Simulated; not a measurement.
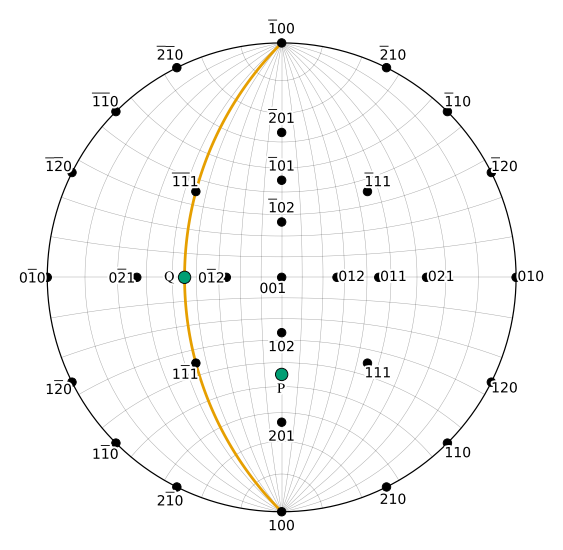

Crystal: In2Au, coordinates from a relaxation at a target pressure of 3 GPa with the program, DFT PBE, scalar-relativistic, plane waves, PAW. Stereographic projection of plane normals (upper hemisphere) centred on (0 0 1). All values are computed from the atomic coordinates in the standard setting (tolerance 0.002 Å).

a = 6.584 Å, b = 6.584 Å, c = 6.584 Å, α = 90.00°, β = 90.00°, γ = 90.00°.

Question: Index the poles marked P, Q.

Answer: P is (1 0 1), 45.0° from the centre; Q is (0 −1 1), 45.0° from the centre.

Question: Which zone does the coloured great circle trace?

Answer: The zone [0 1 1]: its poles satisfy k + l = 0.

Question: What is the angle between the normals of (−1 0 0) and (0 1 1), and what are their d_hkl = 1/|g|?

Answer: 90.0°; d = 6.584 Å and 4.656 Å.

Timing: the run behind this (3 atoms in its input) needed 33 s of wall time on one thread (processor not recorded). The program was a development build.
